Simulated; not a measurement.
System: CoSi.

Input file:

```
crystal:
  lattice:
    - [2.6888170659, 0.0, 0.0]
    - [0.0, 2.6888170659, 0.0]
    - [0.0, 0.0, 2.97602738]
  atoms:
    - { symbol: Co, position: [0.0, 0.0, 0.0], spin: 0.4, spin_axis: [0.0, 0.0, 1.0] }
    - { symbol: Si, position: [0.5, 0.5, 0.5] }
magnetization:
  noncollinear: true
  spin_orbit: true
kpoints:
  mp_grid: { grid: [11, 11, 10] }
scf:
  occupations: { method: fermi_dirac, width: 0.1 }
  convergence: { dr2_threshold: 1.0e-09 }
  max_iter: 120
  lower_state_search: "off"
hamiltonian:
  xc: pbe
  pseudopotentials: { kind: paw_fr }
output:
  eigenvalues: false
  hubbard: { sites: [{ species: Co, l: d }] }
  write_density: true
  write_potential: true
  elf: true
  volumetric_format: npy
```

Command:

```sh
dft run input.yaml --threads 3 --pin off --max-ram 6144MiB --backend cpu --events-out ev --progress --plain --runs-dir out
```

Space group P4/mmm; a cell that goes back to a database of computed crystals (as listed there, or changed since), not necessarily the ambient phase.

Level of theory: DFT, PBE, PAW with the program's default frozen-core files, fully relativistic files with spin-orbit coupling.

What will maps of the valence pseudo-density and electron localisation function show?

Co–Si (2.41 Å): the density is about 0.4 e/Å³ at the midpoint; the ELF peaks at about 0.65 in the valence shell of Si, 0.9 Å from its nucleus, and is about 0.45 at the midpoint.

Metal or insulator at this level of theory?

It is gapless in this calculation (a metal or semimetal).

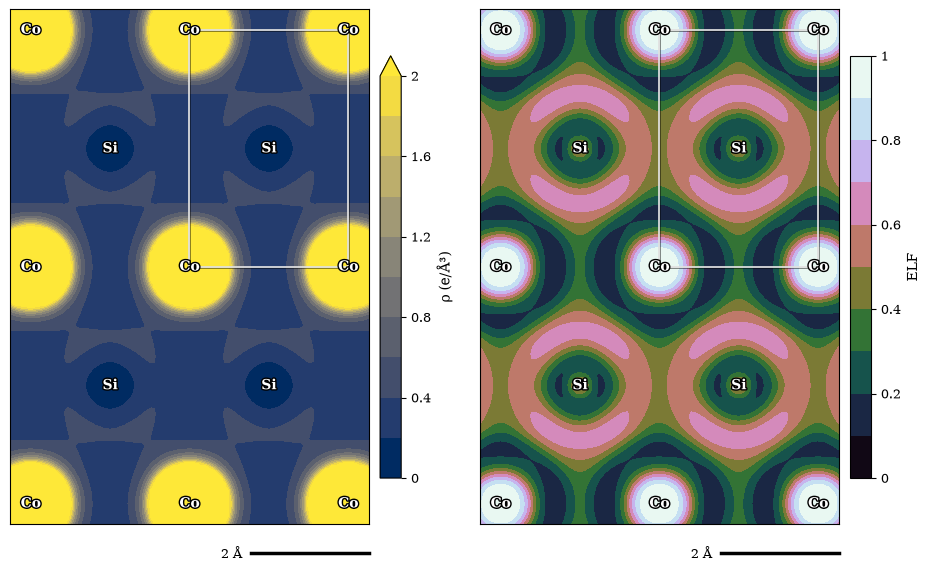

Computed valence pseudo-density and electron localisation function on the (101̄) plane of the calculation cell, in this order. 

Core electrons are frozen (PAW), and the valence fields are smoothed inside the atomic spheres.

Time and hardware: the run behind this (2 atoms in its input) took 17 s on 3 threads of Arm Neoverse V1, with a peak memory of 0.5 GiB. The host was shared, and the program was a development build.
